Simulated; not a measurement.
```
CELL_PARAMETERS angstrom
2.34301 0.00000 2.34301
-2.34301 0.00000 2.34301
0.00000 -4.53795 0.00000
ATOMIC_POSITIONS crystal
Be 0.00000 0.00000 0.00000
Be 0.50000 0.50000 0.50000
S 0.00000 0.50000 0.75000
S 0.50000 0.00000 0.25000
```

Space group I-4m2; computed pressure about 16 GPa in this cell.

Theory: DFT PBEsol, scalar-relativistic, plane waves, PAW.

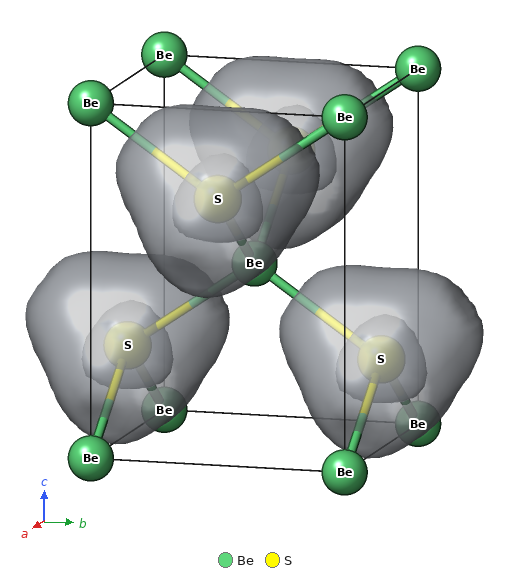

BeS. Isosurface of the electron localisation function at 0.7 (grey), seen slightly off an axis. Only the valence region is drawn (cores and ρ < 0.01 e/Å³ removed). Sticks mark near contacts.

Core electrons are frozen (PAW), and the valence fields are smoothed inside the atomic spheres.

### Describe the localisation domains.

At this value the surface marks out two regions wrapped around S (the valence shell of each), counted in one cell of 4 atoms. Regions shared between cells count once.

Values along some short contacts:
Be–S (2.01 Å): the ELF peaks at about 0.95 between the atoms, as expected for a shared but strongly polarised pair.

Run time: the PBEsol single point behind this (2 atoms in its input) needed 3.1 s of wall time on one thread of Arm Neoverse V2, with a peak memory of 0.31 GiB. The command was `dft run input.yaml --threads 1 --pin off --max-ram 2048MiB --backend cpu --events-out ev --progress --plain --runs-dir out`. The host was shared, and the program was a development build.
